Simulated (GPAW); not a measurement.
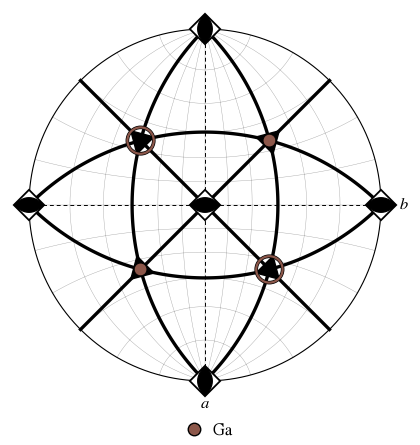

Directions from one arsenic atom at (1/4, 1/4, 1/4) to its bonded neighbours, in stereographic projection down c (filled: above the plane of the page or in it, open: below). Crystal: GaAs, an entry of the Crystallography Open Database, as set up for an electronic-structure calculation. All values are computed from the atomic coordinates in the standard setting (tolerance 0.002 Å).

Neighbours are counted up to 2.94 Å for Ga. The symmetry elements of the site are drawn in: heavy lines are mirror planes (a heavy rim: a mirror in the plane of the page); lens, triangle, square and hexagon are 2-, 3-, 4- and 6-fold axes, a lens in an open square is −4, a triangle in an open hexagon −6; thin dashed diameters join the ends of axes that lie in the page; a small open circle marks inversion.

```yaml
crystal:
  lattice:
    - [5.65370, 0.00000, 0.00000]
    - [0.00000, 5.65370, 0.00000]
    - [0.00000, 0.00000, 5.65370]
  atoms:
    - { symbol: As, position: [0.25000, 0.25000, 0.25000] }
    - { symbol: Ga, position: [0.00000, 0.00000, 0.00000] }
    - { symbol: As, position: [0.25000, 0.75000, 0.75000] }
    - { symbol: Ga, position: [0.00000, 0.50000, 0.50000] }
    - { symbol: As, position: [0.75000, 0.25000, 0.75000] }
    - { symbol: Ga, position: [0.50000, 0.00000, 0.50000] }
    - { symbol: As, position: [0.75000, 0.75000, 0.25000] }
    - { symbol: Ga, position: [0.50000, 0.50000, 0.00000] }
```

How many neighbours are there, and at what angles?

4: 4 Ga at 2.45 Å. Angles between bonds: 109° (6×).

What is the site's symmetry in the crystal?

Point group -43m (Td), order 24: three −4 axes, four threefold axes, six mirror planes. In No. 216, F-43m this is Wyckoff position 4c.

Run time: a run of the PBE single point behind this (2 atoms in its input) took 4.8 s of wall time on one thread of AMD EPYC 9R45 (Zen 5). The host was shared with other jobs.
